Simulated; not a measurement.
```xyz
4
Lattice="4.5955 0.0000 0.0000 0.0000 4.4652 0.0000 -0.3413 0.0000 6.4239" Properties=species:S:1:pos:R:3 pbc="T T T"
Bi    0.8996    1.1163    4.8098
Bi    3.3545    3.3489    1.6141
Bi    1.0634    1.1163    1.5988
Bi    3.1907    3.3489    4.8251
```

Space group P2₁/m; a cell that goes back to a database of computed crystals (as listed there, or changed since), not necessarily the ambient phase.

Method: Kohn-Sham DFT of a periodic cell, PBEsol, built-in PAW.

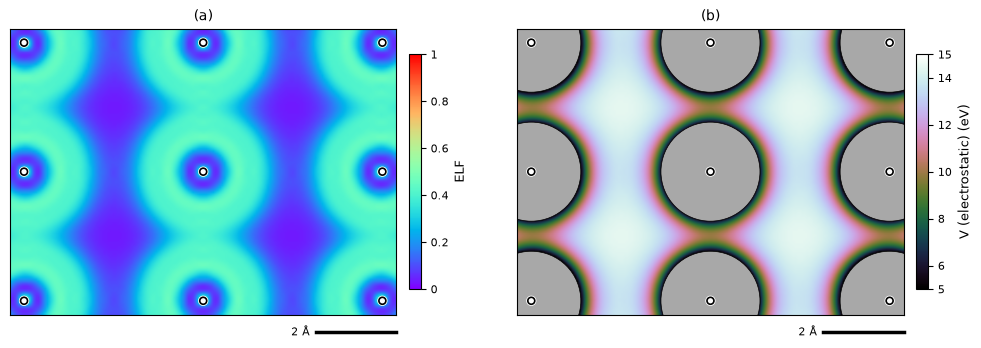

Bi. (a) ELF; (b) electrostatic potential energy of an electron on the (100) plane of the calculation cell. Circles mark the nuclei in the plane (Bi). Grey discs cover the atomic cores in the potential map.

In a PAW calculation such maps are meaningful between the atoms, not at the nuclei.

What does the map show?

The section cuts through Bi sites.
Bi–Bi (3.22 Å): the ELF is about 0.40 at the midpoint.
Outside the cores the potential energy rises away from the atoms and is highest about 2.7 Å from the nearest atoms; its zero is arbitrary.

Timing: a run of the PBEsol single point behind this (4 atoms in its input) took 13 s (wall time) on one thread of Intel Xeon at 2.3 GHz, with a peak memory of 0.53 GiB. The host was shared with other jobs. The program was a development build.
